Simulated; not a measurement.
**A series of single points on InP**

System: InP (2 atoms in the cell).
Method: Kohn-Sham DFT of a periodic cell, HSE06, built-in PAW, no spin polarisation.

The 5 runs differ only in the geometry, by an even scaling of the cell at fixed fractional positions. The structure derives from a Materials Project entry.

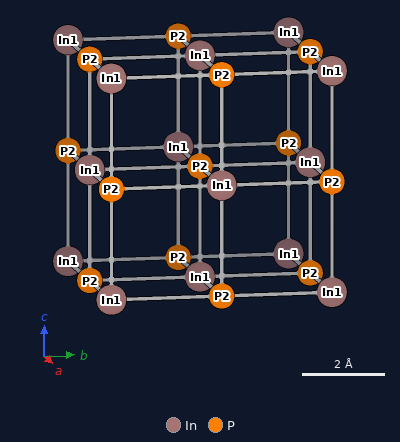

Figure 1. The structure of run 3 (ball-and-stick view of the cell 4 times as large as that of the calculation, set on its symmetry axes, seen slightly off an axis; atoms are numbered from 1 in the order of the input).

### Input of run 3
```yaml
crystal:
  lattice:
    - [0.0, 2.7502506615, 2.7502506615]
    - [2.7502506615, 0.0, 2.7502506615]
    - [2.7502506615, 2.7502506615, 0.0]
  atoms:
    - { symbol: In, position: [0.0, 0.0, 0.0] }
    - { symbol: P, position: [0.5, 0.5, 0.5] }
hamiltonian:
  xc: hse06
  pseudopotentials: { kind: paw }
kpoints:
  mp_grid: { grid: [6, 6, 6] }
scf:
  occupations: { method: fermi_dirac, width: 0.05 }
output:
  forces: true
  stress: true
  eigenvalues: true
```

Run 2 differs from it as follows:
```diff
-    - [0.0, 2.7502506615, 2.7502506615]
-    - [2.7502506615, 0.0, 2.7502506615]
-    - [2.7502506615, 2.7502506615, 0.0]
+    - [0.0, 2.731412737, 2.731412737]
+    - [2.731412737, 0.0, 2.731412737]
+    - [2.731412737, 2.731412737, 0.0]
```

### Results, with one run withheld

```tsv
run	volume per atom (Å³)	free energy per atom, from the lowest run given (meV)	pressure (GPa)
1	19.953	7.09	3.29
2	20.378	?	?
3	20.803	0.00	−0.47
4	21.652	10.74	−3.48
5	22.501	35.75	−5.87
```

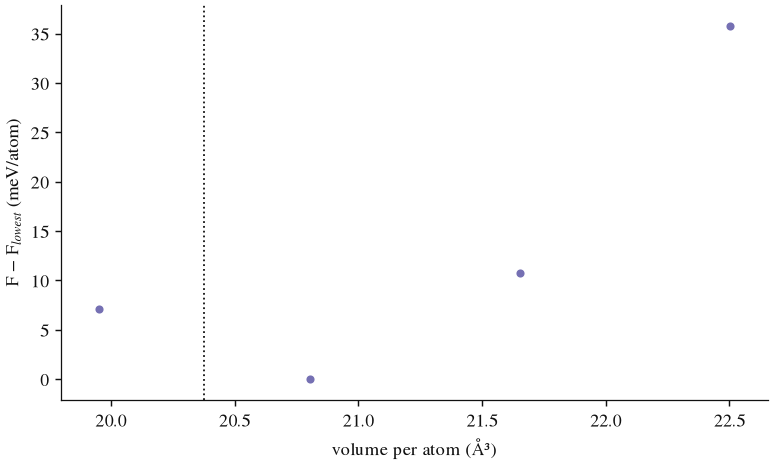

Figure 2. Free energy per atom of the runs given; the dotted line marks run 2.

Estimate the energy of run 2 from the others.

A quadratic polynomial in V^(−2/3) (the Birch–Murnaghan form), fitted to the 4 runs given, misses them by at most 0.04 meV per atom. With x = V^(−2/3) − 0.13058 Å⁻², it reads F = 2.9496 − 2907 x + 6.8698e+05 x² (meV per atom). At run 2 it gives 1.11 meV per atom, and the run itself gives 1.05. The slope of the fit gives a pressure −dF/dV of 1.29 GPa there, and the run prints 1.30 GPa. The fit has its minimum at 20.688 Å³ per atom, where V d²F/dV² gives 83.3 GPa: the bulk modulus at this level, since symmetry fixes the shape and the positions.

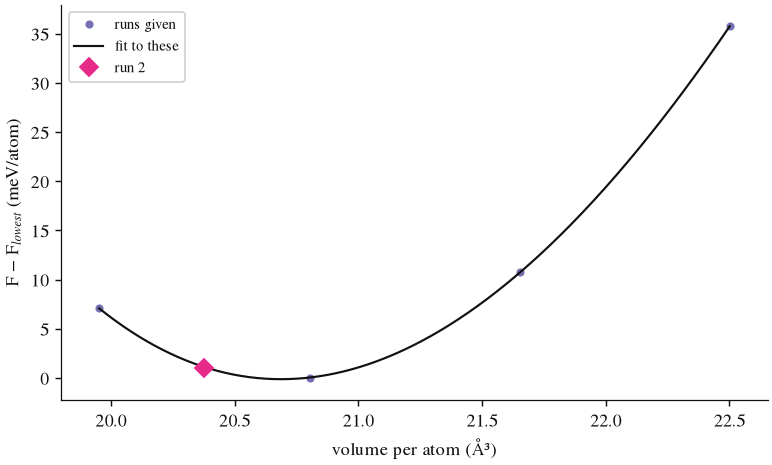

Figure 3. The fit and the withheld run.

### Output, shortened to warnings, some set-up lines, iterations and results (run 2)
```
Warning: output.stress: scf.convergence.dr2_threshold = 1e-7 eV (the SCF's general default) is looser than the 2e-10 eV advised for a printed stress (1e-10 eV for each atom of the cell: 2). What an SCF threshold leaves in a stress goes as its square root, and in the free energy as the threshold itself, and one threshold admits the most on a small cell: of the crystals measured, under no hybrid …
Warning: output.stress: scf.exx.energy_threshold = 1e-6 eV is looser than the 2e-8 eV advised for a stress under a hybrid functional (1e-8 eV for each atom of the cell: 2). Every SCF of the exchange loop can meet its threshold on dr2 while the loop round them stops early: no threshold on dr2 bounds what that leaves in the stress. Set scf.exx.energy_threshold to 2e-8 eV or tighter. The threshold …
Basis set: ecut = 420 eV, 821 PW (Γ), exchange–correlation on 54×54×54 points (8 copies of the dense FFT grid, shifted against one another)
Symmetry: 48 space group operations
k-points: 16 of 216
Initial density: superposition of atomic densities (neutral atoms: chi_scale 0, normalization atom), corrected by the library's trained network
[...]
SCF iter   1: F=—  HF=-6353.519764 eV  |F-HF|=—  |Δ(HF+E_count)|=         —  Δρ=4.44e-3  dr2=1.68e-2  ethr=1.77e-3  ⟨swp⟩=9.4  Hψ=992  notcnv=0
SCF iter   2: F=—  HF=-6353.514342 eV  |F-HF|=—  |Δ(HF+E_count)|=   5.42e-3  Δρ=1.36e-3  dr2=5.92e-4  ethr=3.28e-6  ⟨swp⟩=3.4  Hψ=1034  notcnv=0
SCF iter   3: F=—  HF=-6353.514200 eV  |F-HF|=—  |Δ(HF+E_count)|=   1.42e-4  Δρ=4.22e-4  dr2=3.61e-5  ethr=3.28e-6  ⟨swp⟩=3.0  Hψ=422  notcnv=0
SCF iter   4: F=—  HF=-6353.514237 eV  |F-HF|=—  |Δ(HF+E_count)|=   3.71e-5  Δρ=1.20e-4  dr2=4.94e-6  ethr=2.01e-7  ⟨swp⟩=3.9  Hψ=470  notcnv=0
SCF iter   5: F=—  HF=-6353.514240 eV  |F-HF|=—  |Δ(HF+E_count)|=   2.20e-6  Δρ=1.25e-5  dr2=3.51e-8  ethr=2.74e-8  ⟨swp⟩=3.0  Hψ=417  notcnv=0
[... 10 lines ...]
SCF iter   1: F=—  HF=-6357.856601 eV  |F-HF|=—  |Δ(HF+E_count)|=         —  Δρ=4.87e-5  dr2=1.96e-6  ethr=3.73e-7  ⟨swp⟩=4.9  Hψ=500  notcnv=0
SCF iter   2: F=—  HF=-6357.856600 eV  |F-HF|=—  |Δ(HF+E_count)|=   4.84e-7  Δρ=1.08e-5  dr2=1.07e-7  ethr=9.73e-9  ⟨swp⟩=3.4  Hψ=496  notcnv=0
SCF iter   3: F=—  HF=-6357.856600 eV  |F-HF|=—  |Δ(HF+E_count)|=   2.58e-7  Δρ=6.74e-6  dr2=4.48e-8  ethr=1.21e-10  ⟨swp⟩=4.7  Hψ=697  notcnv=0  defer=1
SCF iter   4: F=-6357.856600 eV  HF=-6357.856600 eV  |F-HF|=6.10e-9  |Δ(HF+E_count)|=  6.20e-10  Δρ=2.81e-6  dr2=6.93e-9  ethr=1.21e-10  ⟨swp⟩=3.2  Hψ=397  notcnv=0  defer=2
SCF 3 converged in 4 iterations: F = -6357.856600 eV  dr2 = 6.93e-9
  Residual-converged pass: ⟨swp⟩=3.3  Hψ=483  notcnv=0  max |occ|·‖R‖ = 2.3e-6 eV (tolerance 2.4e-6 eV)  dr2=6.33e-9  dr2_onsite=6.76e-10  max |Δocc| = 1.6e-11
hybrid outer 2: dexx = +3.515e-7 eV, tail = 1.71e-8 eV, Δε = 3.16e-3 eV (about 1.78e-4 eV left of the loop's levels)
hybrid SCF converged: 2 outer / 10 inner (+7 warm-up), last move |dexx| = 3.52e-7 eV, tail = 1.71e-8 eV
Stability not checked: this state was not tested for a lower state beside it, because the functional holds exact exchange (a hybrid, or Hartree-Fock), whose exchange loop this test does not read (fock_operator; see scf.lower_state_search)
Free energy (F): -6357.856600 eV
Frozen-core exchange: fock
Harris-Foulkes:  -6357.856600 eV  (|F-HF|=6.10e-9)
Internal energy: -6357.841508 eV  (E = F + TS)
E sigma→0 (E₀):  -6357.849054 eV
Entropy (-TS):   -0.015092 eV (-7.546 meV/atom)
Fermi energy:    9.477444 eV
--- Per-component energies (eV) ---
  E_band       = -32.316286
  E_kinetic    = 312.927877
  E_local      = -1168.846416  (includes V_loc(G=0)·N_el)
  E_nonlocal   = 401.408330
  E_hartree    = 462.100936
  E_xc         = -220.986423
  E_vxc        = -128.681388  (∫ρ·V_xc dr)
  E_exx        = -40.202179  (= α·E_x^exact, valence–valence)
  E_paw        = -4745.686061  (= ΣΔE_a)
  E_vpaw       = -292.923982  (= ΣTr[D̂ρ^β])
  E_aug_tail   = 0.000030  (compensation charges beyond the density's cutoff)
  E_ewald      = -1358.993177
  E_core_change = 0.435577  (= ΣΔE_core)
  E_smearing   = -0.015092  (= −TS)
  E_closure    = -0.000002  (closes the sum)
  Σ components = -6357.856600   (vs F -6357.856600, Δ=9.09e-13)
--- Forces (eV/Å), atoms counted from 1 ---
  atom   1  In     0.00000000    -0.00000000    -0.00000000
  atom   2  P      0.00000000    -0.00000000     0.00000000
  max |Σ_I F_I| component: 2.28e-29 eV/Å
--- Stress (GPa, compression-positive) ---
        1.301395       0.000000       0.000000
       -0.000000       1.301395       0.000000
        0.000000       0.000000       1.301395
  P = ⅓ Tr σ = 1.3014 GPa (13.014 kbar)
```

The program warns: the exchange loop's threshold is looser than advised for the stress; the SCF threshold is looser than advised for the printed stress.

Time and hardware: 5 timed runs behind this (HSE06 single point; inputs of 2 atoms) took 15 to 22 s of wall time each (median 17 s), on one NVIDIA H100 GPU, with 2 threads of AMD EPYC 7R13 (Zen 3). The hosts were shared with other jobs. The program was a development build.
